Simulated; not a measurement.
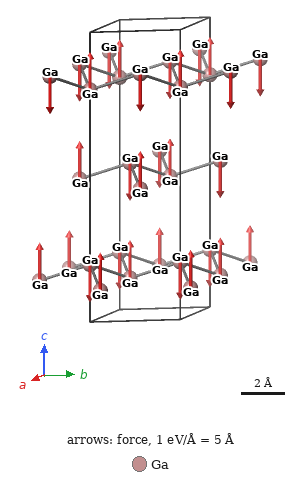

Starting geometry of crystalline Ga (set up in R-3m) (coarse preliminary run) with the computed forces as red arrows. Style: ball-and-stick. Shown: the conventional cell (3 times the calculation's cell), slightly off an axis. Lengths and directions refer to the drawn axes.

Case: 3 of 3 Li taken out, relaxed.

All numbers below come from DFT r2SCAN, scalar-relativistic, plane waves, PAW.

The input:
```yaml
crystal:
  lattice:
    - [2.1638763653, 1.249314602, 4.5875217757]
    - [-2.1638763653, 1.249314602, 4.5875217757]
    - [0.0, -2.498629204, 4.5875217757]
  atoms:
    - { symbol: Ga, position: [0.8013820035, 0.8013820035, 0.8013820035] }
    - { symbol: Ga, position: [0.1986179965, 0.1986179965, 0.1986179965] }
basis:
  ecutwfc: 500
kpoints:
  mp_grid: { grid: [6, 6, 6] }
hamiltonian:
  xc: r2scan
scf:
  occupations: { method: gaussian, width: 0.1 }
output:
  forces: true
  stress: true
  eigenvalues: true
relax:
  adjacent_minimum: "off"
  f_tol: 0.0325
  max_steps: 70
  cell: { stress_tol: 0.24 }
```

Run as
```bash
dft run input.yaml --threads 2 --pin off --max-ram 5120MiB --backend cpu --events-out ev --progress --plain --runs-dir out
```

**What follows when this structure is relaxed?**

It isn't relaxed: the largest force vector, on Ga atoms, is 0.36 eV/Å. Measured relative to the changing cell, the final displacements run against the starting forces (cosine between the two patterns −1.00). After 16 accepted moves (17 points after the start) the energy has fallen by 673 meV per atom. Largest force component: 0.36 eV/Å at the start, under 0.0001 eV/Å at the end. Pressure: −3.77 GPa at the start and −0.08 GPa at the end. The SCF was repeated once at an unchanged geometry on a basis and grid sized afresh for the cell, which shifted the energy by 1.1 meV per atom at most. The largest moves relative to the cell, 0.38 Å, are those of Ga1 and Ga2. Ga2 goes along +c. The drawn cell changes as follows: a = b 4.328 → 4.193 Å (−3.1 %), c 13.763 → 7.372 Å (−46.4 %); the volume changes by −49.7 %. Some distances before and after: Ga1–Ga2 4.471 → 2.715 Å, Ga1–Ga2 (another image) 2.649 → 2.715 Å. New near contacts form: Ga1–Ga2 (4.47 → 2.71 Å). Bond angles that change, for instance: Ga2–Ga1–Ga2 109.6° → 101.1°. The space group stays R-3m (No. 166).

The r2SCAN cell relaxation behind this (2 atoms in its input) took 87 s of wall time on 2 threads of Arm Neoverse V1, with a peak memory of 0.65 GiB. The host was shared with other jobs. The program was a development build.
